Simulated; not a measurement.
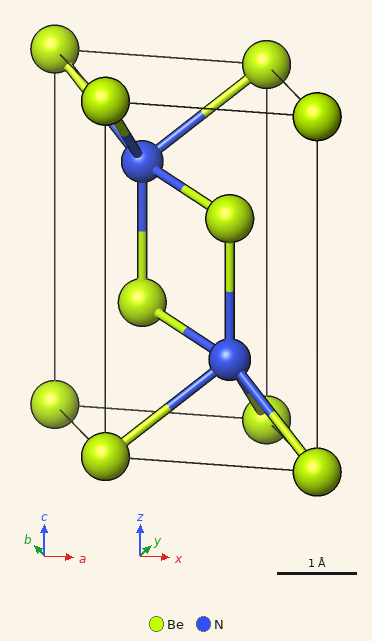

A scan of crystalline Be$_{3}$N$_{2}$ (P-3m1): the cell is strained equally along x and y and separately along z, with the atoms kept at their fractional coordinates. x, y and z are the Cartesian axes of the input. The picture shows the reference cell. The picture is a ball-and-stick view of the cell of the calculation, seen slightly off an axis.

Computed with DFT PBE+D3(BJ), scalar-relativistic, plane waves, PAW. Set-up: plane-wave cutoff 420 eV; k-point mesh 9 × 9 × 6; occupations gaussian; smearing width 0.05 eV; no spin polarisation. Energies (free energies at the smearing named) are counted from the cell as listed in its source, which wasn't relaxed.

The input:
```yaml
crystal:
  lattice:
    - [2.817777714, 0.0, 0.0]
    - [-1.408888857, 2.4402670826, 0.0]
    - [0.0, 0.0, 4.667022]
  atoms:
    - { symbol: Be, position: [0.0, 0.0, 0.0] }
    - { symbol: Be, position: [0.6666666667, 0.3333333333, 0.649633] }
    - { symbol: Be, position: [0.3333333333, 0.6666666667, 0.350367] }
    - { symbol: "N", position: [0.3333333333, 0.6666666667, 0.747058] }
    - { symbol: "N", position: [0.6666666667, 0.3333333333, 0.252942] }
basis:
  ecutwfc: 420
kpoints:
  mp_grid: { grid: [9, 9, 6] }
hamiltonian:
  xc: pbe
  dispersion: d3bj
scf:
  occupations: { method: gaussian, width: 0.05 }
output:
  forces: true
  stress: true
  eigenvalues: true
```

Launched with:
```bash
dft run input.yaml --threads 1 --pin off --max-ram 1228MiB --backend cpu --events-out ev --progress --plain --runs-dir out
```

> Give the energy at each point on a grid with rows −0.080, −0.040, 0.000, 0.040, 0.080 and columns −0.080, −0.040, 0.000, 0.040, 0.080 (strain along x and y; strain along z).

Rows: strain along x and y; columns: strain along z; values in meV/atom.

```
        −0.080  −0.040  0.000  0.040  0.080
−0.080   240.5   178.0  155.6  164.6  198.7
−0.040    83.0    33.8   21.7   38.6   78.6
 0.000    39.0     2.4    0.0   24.3   69.6
 0.040    77.8    53.5   60.6   92.1  142.5
 0.080   175.7   163.7  180.4  219.0  274.5
```

In pairs of (strain along x and y; strain along z): the lowest computed point lies at (0.000, 0.000) (0.0 meV/atom), the highest at (0.080, 0.080) (274.5 meV/atom). The valley is tilted: raising the in-plane strain is made harder by raising the strain along z (cross term 0.18 of the geometric mean of the two curvatures). Over the ranges scanned the energy rises more along the first axis, the in-plane strain. The pressure runs from −38.9 GPa at (0.080, 0.080) to 76.7 GPa at (−0.080, −0.080).

Cost: 25 of the runs behind this (PBE+D3(BJ) single point; inputs of 5 atoms) took 1 to 2 s of wall time each (median 1.3 s), on one thread (processor not recorded). The program was a development build.
